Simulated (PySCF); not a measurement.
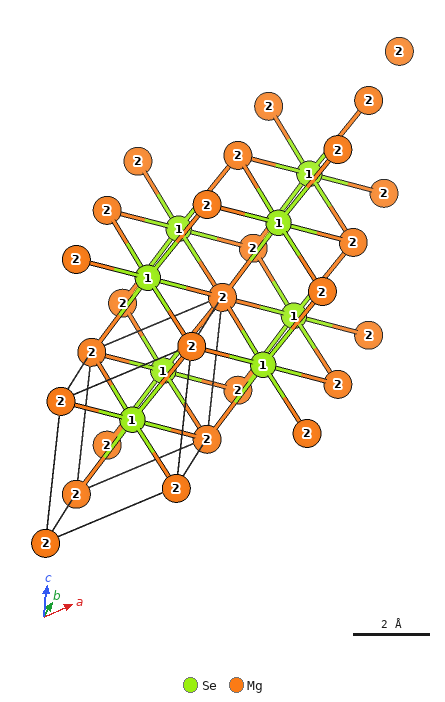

The structure as given in the input (ball-and-stick view of the cell of the calculation, repeated 2 × 2 × 2, seen at an oblique angle; atoms are numbered from 1 in the order of the input).

## Density-of-states run of MgSe

The run: density-of-states run of MgSe (P1, 2 atoms in the cell). Method and program: Kohn-Sham DFT of a periodic cell in Gaussian orbitals, B3LYP, pob-dzvp-rev2 (all-electron), no spin polarisation (PySCF 2.14.0).

The structure derives from an entry of the Crystallography Open Database. It belongs to a series of runs on one base structure; here: atoms moved at random by about 0.05 A.

The input:
```python
import json
import numpy as np
from pyscf.pbc import gto, scf, dft, df

cell = gto.Cell()
cell.a = '''
  0.0000000000    2.7255000000    2.7255000000
  2.7255000000    0.0000000000    2.7255000000
  2.7255000000    2.7255000000    0.0000000000'''
cell.atom = '''
Se   2.7312617070    2.6831866125    2.7022051515
Mg  -0.0481323300   -0.0143688360   -0.0162276270'''
cell.unit = 'A'
cell.basis = 'pob-dzvp-rev2'
cell.exp_to_discard = 0.1
cell.precision = 1e-08
cell.max_memory = 4900  # MB
cell.verbose = 4
cell.build()

res = {}
kpts = cell.make_kpts([2, 2, 2])
mf = dft.KRKS(cell, kpts, xc='b3lyp', exxdiv='ewald')
mf = mf.density_fit()
mf.with_df._cderi_to_save = 'cderi.h5'
mf.with_df.build(j_only=False)
mf = mf.sfx2c1e()
mf.conv_tol = 1e-07
mf.max_cycle = 60

mf.kernel()
res.update(converged=bool(mf.converged), e_tot=mf.e_tot, nelec=cell.nelectron, nao=cell.nao, mesh=list(map(int, cell.mesh)), a=cell.lattice_vectors().tolist(), coords=cell.atom_coords().tolist(),
           mo_energy=[np.real(x).tolist() for x in mf.mo_energy], mo_occ=[np.real(x).tolist() for x in mf.mo_occ])
res.update(kpts=cell.get_scaled_kpts(kpts).tolist())
res['parts'] = {k: float(np.real(v)) for k, v in mf.scf_summary.items() if np.isscalar(v)}
json.dump(res, open('results.json', 'w'))
if not mf.converged:
    raise SystemExit('SCF not converged')

print('levels (eV)')
for i, kp in enumerate(res['kpts'][:40]):
    print('k %7.4f %7.4f %7.4f  ' % tuple(kp), ' '.join('%.3f' % (x * 27.211386) for x in res['mo_energy'][i][:28]))

# Mulliken populations
dm, s = np.asarray(mf.make_rdm1()), np.asarray(mf.get_ovlp())
sites = cell.aoslice_by_atom()[:, 2:]
tot = np.einsum('kij,kji->i', dm, s).real / len(kpts)
res['mulliken'] = [cell.atom_charge(i) - tot[a0:a1].sum() for i, (a0, a1) in enumerate(sites)]
print('Mulliken charges', np.round(res['mulliken'], 5))

# density of states, Gaussians of 0.15 eV
e = np.asarray(mf.mo_energy).real.reshape(1, -1) * 27.211386
ef = mf.get_fermi()
ef = np.max(ef) * 27.211386
x = np.arange(-15, 10.01, 0.1) + round(ef, 1)
dos = np.exp(-((x[:, None, None] - e) / 0.15) ** 2 / 2).sum(-1).T / (0.15 * np.sqrt(2 * np.pi) * len(kpts)) * 2
res.update(dos_e=x.tolist(), dos=dos.tolist())
for a, b in zip(x[::5], dos.T[::5]):
    print('%8.2f' % a, ' '.join('%9.4f' % y for y in b))
res['done'] = True
json.dump(res, open('results.json', 'w'))
```

Machine: 2 threads of Arm Neoverse V1, 24 GiB of memory available, shared host.

Command:
```bash
OMP_NUM_THREADS=2 python -u run.py > log
```

What the program printed:
```
Discarded 0 diffused primitive functions, 0 contracted functions

PySCF version 2.14.0

[INPUT] verbose = 4
[INPUT] num. atoms = 2
[INPUT] num. electrons = 46
[INPUT] charge = 0
[INPUT] spin (= nelec alpha-beta = 2S) = 0
[INPUT] symmetry False subgroup None
[INPUT] Mole.unit = A
[INPUT] Symbol           X                Y                Z      unit          X                Y                Z       unit  Magmom
[INPUT]  1 Se     2.731261707000   2.683186612500   2.702205151500 AA    5.161336600742   5.070487838724   5.106427668724 Bohr   0.0
[INPUT]  2 Mg    -0.048132330000  -0.014368836000  -0.016227627000 AA   -0.090956921437  -0.027153164769  -0.030665770682 Bohr   0.0

nuclear repulsion = -332.431393814259
number of shells = 19
number of NR pGTOs = 107
number of NR cGTOs = 47
basis = pob-dzvp-rev2
ecp = {}
lattice vectors  a1 [0.000000000, 5.150448553, 5.150448553]
                 a2 [5.150448553, 0.000000000, 5.150448553]
                 a3 [5.150448553, 5.150448553, 0.000000000]
dimension = 3
low_dim_ft_type = None
Cell volume = 273.253
exp_to_discard = 0.1
rcut = 20.91175108101499 (nimgs = [4 4 4])
precision = 1e-08
pseudo = None
ke_cutoff = 6972809.10771227
    = [8661 8661 8661] mesh (649686908781 PWs)

******** <class 'pyscf.pbc.df.df.GDF'> ********
auxbasis = None
exp_to_discard = 0.1
len(kpts) = 8
ETB for Se: l = 0, exps = 0.40259922 * 2^n , n = 0..19
ETB for Se: l = 1, exps = 0.34865446917038767 * 2^n , n = 0..16
ETB for Se: l = 2, exps = 0.30193784 * 2^n , n = 0..14
ETB for Se: l = 3, exps = 0.30131123982017266 * 2^n , n = 0..11
ETB for Se: l = 4, exps = 0.30068594 * 2^n , n = 0..9
ETB for Mg: l = 0, exps = 0.30010798 * 2^n , n = 0..15
ETB for Mg: l = 1, exps = 0.3849769649482301 * 2^n , n = 0..11
ETB for Mg: l = 2, exps = 0.49384646 * 2^n , n = 0..8
ETB for Mg: l = 3, exps = 0.6401037743818628 * 2^n , n = 0..4
ETB for Mg: l = 4, exps = 0.82967658 * 2^n , n = 0..0

WARN: Even tempered Gaussians are generated as DF auxbasis for  Se Mg

Drop 0 primitive fitting functions
make aux basis, num shells = 117, num cGTOs = 461
auxcell.rcut 12.398056627161173

******** <class 'pyscf.pbc.df.rsdf_builder._RSGDFBuilder'> ********
mesh = [9 9 9] (729 PWs)
ke_cutoff = 5.952914175355372
omega = 0.3001352061386413
exclude_d_aux = True
exclude_dd_block = True
j2c_eig_always = False
has_long_range = True

******** <class 'pyscf.pbc.x2c.sfx2c1e.sfX2C1eKRKS'> ********
method = sfX2C1eKRKS
initial guess = minao
damping factor = 0
level_shift factor = 0
DIIS = <class 'pyscf.scf.diis.CDIIS'>
diis_start_cycle = 1
diis_space = 8
diis_damp = 0
SCF conv_tol = 1e-07
SCF conv_tol_grad = None
SCF max_cycles = 60
direct_scf = True
direct_scf_tol = 1e-13

******** PBC SCF flags ********
N kpts = 8
Exchange divergence treatment (exxdiv) = ewald
    madelung (= occupied orbital energy shift) = 0.22254673682190618
    Total energy shift due to Ewald probe charge = -1/2 * Nelec*madelung = -5.1185749469
DF object = <pyscf.pbc.df.df.GDF object>
XC functionals = b3lyp
small_rho_cutoff = 0
radial grids:
    Treutler-Ahlrichs [JCP 102, 346 (1995); DOI:10.1063/1.469408] (M4) radial grids

becke partition: Becke, JCP 88, 2547 (1988); DOI:10.1063/1.454033
pruning grids: <function nwchem_prune>
grids dens level: 3
symmetrized grids: False
atomic radii adjust function: <function treutler_atomic_radii_adjust>

******** <class 'pyscf.pbc.x2c.sfx2c1e.SpinFreeX2CHelper'> ********
approx = 1e
xuncontract = 1
Set gradient conv threshold to 0.000316228

******** <class 'pyscf.pbc.df.gdf_builder._CCNucBuilder'> ********
mesh = [17 17 17] (4913 PWs)
ke_cutoff = 23.811656701421487
eta = 0.35455594293968223
j2c_eig_always = False

******** <class 'pyscf.pbc.df.rsdf_builder._RSNucBuilder'> ********
mesh = [13 13 13] (2197 PWs)
ke_cutoff = 13.394056894549587
omega = 0.46200137547477194
exclude_d_aux = False
exclude_dd_block = True
j2c_eig_always = False
has_long_range = True
tot grids = 38053
cell vol = 273.253137  sum(weights) = 273.395064
nelec by numeric integration = 46.000490742886754
init E= -2630.00549093297
  HOMO = 0.268825026267  LUMO = 0.363978336318  gap/eV = 2.58925
nelec by numeric integration = 46.000349810837186
cycle= 1 E= -2623.59244461166  delta_E= 6.41  |g|=  1.9  |ddm|= 20.4
  HOMO = 0.286170697795  LUMO = 0.39174274588  gap/eV = 2.87276
nelec by numeric integration = 46.000354641377456
cycle= 2 E= -2623.61410755298  delta_E= -0.0217  |g|= 1.28  |ddm|= 1.14
  HOMO = 0.283426955664  LUMO = 0.394774520219  gap/eV = 3.02992
nelec by numeric integration = 46.00035953405523
cycle= 3 E= -2623.62727897075  delta_E= -0.0132  |g|= 0.13  |ddm|= 0.512
  HOMO = 0.277581926755  LUMO = 0.395613645932  gap/eV = 3.21181
nelec by numeric integration = 46.00035677761727
cycle= 4 E= -2623.62764652616  delta_E= -0.000368  |g|= 0.00509  |ddm|= 0.149
  HOMO = 0.277759778986  LUMO = 0.395636454938  gap/eV = 3.20759
nelec by numeric integration = 46.00035688066182
cycle= 5 E= -2623.62764733122  delta_E= -8.05e-07  |g|= 0.00071  |ddm|= 0.00825
  HOMO = 0.277791477106  LUMO = 0.395646908743  gap/eV = 3.20701
nelec by numeric integration = 46.000356896706904
cycle= 6 E= -2623.6276473452  delta_E= -1.4e-08  |g|= 4.98e-05  |ddm|= 0.0011
  HOMO = 0.277791593242  LUMO = 0.395646975045  gap/eV = 3.20701
```

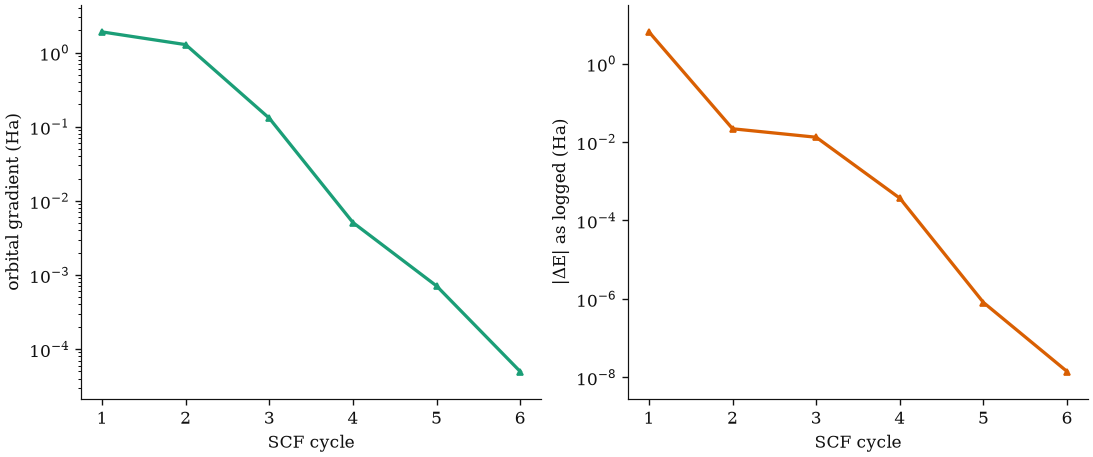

Convergence of the self-consistent field: orbital gradient and size of the energy change against the SCF cycle. The residual falls at every step.

```
nelec by numeric integration = 46.00035689591979
Extra cycle  E= -2623.62764734551  delta_E= -3.16e-10  |g|= 1.82e-05  |ddm|= 0.000261
converged SCF energy = -2623.62764734551
levels (eV)
k  0.0000  0.0000  0.0000   -12492.747 -1606.593 -1419.956 -1419.956 -1419.956 -1265.266 -203.680 -143.877 -143.877 -143.876 -73.018 -41.300 -41.300 -41.291 -41.291 -41.291 -38.566 -38.566 -38.566 -6.097 7.552 7.558 7.559 12.144 16.753 16.754 16.758 19.406
k  0.0000  0.0000  0.5000   -12492.746 -1606.589 -1419.956 -1419.956 -1419.955 -1265.272 -203.669 -143.877 -143.876 -143.876 -73.021 -41.299 -41.299 -41.290 -41.290 -41.290 -38.573 -38.571 -38.570 -4.857 2.399 6.957 6.961 13.294 15.236 15.239 18.099 23.985
k -0.0000  0.5000  0.0000   -12492.746 -1606.589 -1419.956 -1419.956 -1419.955 -1265.272 -203.669 -143.877 -143.876 -143.876 -73.021 -41.299 -41.299 -41.291 -41.290 -41.290 -38.573 -38.571 -38.570 -4.858 2.401 6.954 6.961 13.295 15.233 15.238 18.100 23.980
k  0.0000  0.5000  0.5000   -12492.746 -1606.589 -1419.956 -1419.956 -1419.955 -1265.275 -203.670 -143.876 -143.876 -143.876 -73.021 -41.300 -41.299 -41.291 -41.290 -41.290 -38.574 -38.570 -38.570 -4.501 3.134 5.684 5.685 10.767 13.227 22.244 23.008 23.011
k  0.5000 -0.0000 -0.0000   -12492.746 -1606.589 -1419.956 -1419.956 -1419.955 -1265.272 -203.669 -143.877 -143.877 -143.876 -73.021 -41.299 -41.299 -41.290 -41.290 -41.290 -38.573 -38.571 -38.570 -4.858 2.402 6.954 6.960 13.295 15.232 15.237 18.100 23.978
k  0.5000  0.0000  0.5000   -12492.746 -1606.589 -1419.956 -1419.956 -1419.955 -1265.275 -203.670 -143.877 -143.876 -143.876 -73.021 -41.300 -41.299 -41.291 -41.290 -41.290 -38.574 -38.570 -38.569 -4.501 3.135 5.682 5.686 10.766 13.226 22.243 23.010 23.022
k  0.5000  0.5000  0.0000   -12492.746 -1606.589 -1419.956 -1419.955 -1419.955 -1265.275 -203.670 -143.877 -143.876 -143.876 -73.021 -41.300 -41.299 -41.291 -41.290 -41.290 -38.574 -38.570 -38.569 -4.501 3.135 5.681 5.686 10.766 13.226 22.243 23.012 23.023
k  0.5000  0.5000  0.5000   -12492.746 -1606.589 -1419.956 -1419.956 -1419.955 -1265.272 -203.669 -143.877 -143.876 -143.876 -73.021 -41.299 -41.299 -41.290 -41.290 -41.290 -38.573 -38.571 -38.570 -4.857 2.399 6.958 6.960 13.294 15.237 15.239 18.098 23.986
Mulliken charges [-1.42906  1.42906]
   -7.40    0.0000
   -6.90    0.0000
   -6.40    0.0867
   -5.90    0.2802
   -5.40    0.0039
   -4.90    2.6136
   -4.40    1.6125
   -3.90    0.0006
   -3.40    0.0000
   -2.90    0.0000
   -2.40    0.0000
   -1.90    0.0000
   -1.40    0.0000
   -0.90    0.0000
   -0.40    0.0000
    0.10    0.0000
    0.60    0.0000
    1.10    0.0000
    1.60    0.0000
    2.10    0.3591
    2.60    1.0988
    3.10    1.9420
    3.60    0.0162
    4.10    0.0000
    4.60    0.0000
    5.10    0.0020
    5.60    3.4080
    6.10    0.0856
    6.60    0.3078
    7.10    3.4207
    7.60    1.9116
    8.10    0.0028
    8.60    0.0000
    9.10    0.0000
    9.60    0.0000
   10.10    0.0001
   10.60    1.0766
   11.10    0.1687
   11.60    0.0009
   12.10    0.6372
   12.60    0.0069
   13.10    2.5476
   13.60    0.4233
   14.10    0.0000
   14.60    0.0007
   15.10    3.5202
   15.60    0.2815
   16.10    0.0001
   16.60    1.1678
   17.10    0.1422
   17.60    0.0104
```

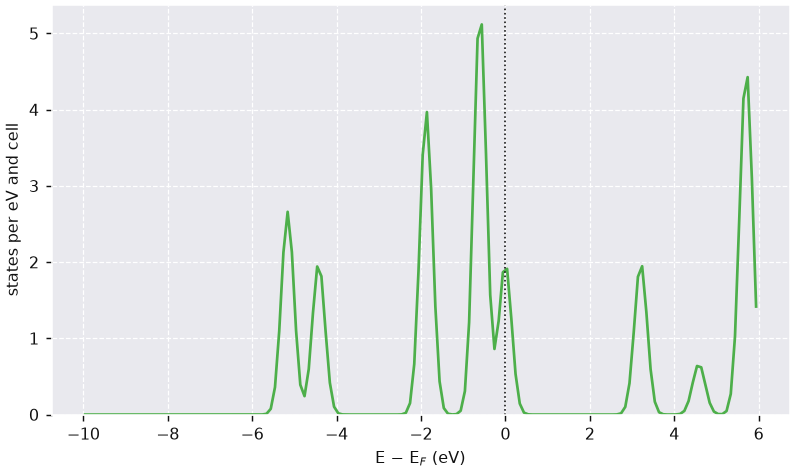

Density of states from the levels on the mesh of the run, whose fine structure reflects that mesh, with energies from the Fermi level of the run. At the top of the window the curve may fall because the computed bands end.

Key numbers:

| quantity | value |
| --- | --- |
| outcome | converged |
| space group (tolerance 0.01 Å) | P1 (1) |
| electrons in bands | 46 |
| free energy | −71392.5453 eV |
| total energy | −71392.5453 eV |
| Fermi energy | 7.559 eV |
| gap on the k-point mesh | 3.21 eV |
| wall time | 63 s (CPU time 1.9 min) |
| peak memory | 2.5 GiB |

Remarks:

Notes on the run: Even tempered Gaussians are generated as DF auxbasis for  Se Mg. Points of doubt noted for this run: coarse mesh. The k-point mesh may be coarse for a cell of this size, so the results may not be converged.
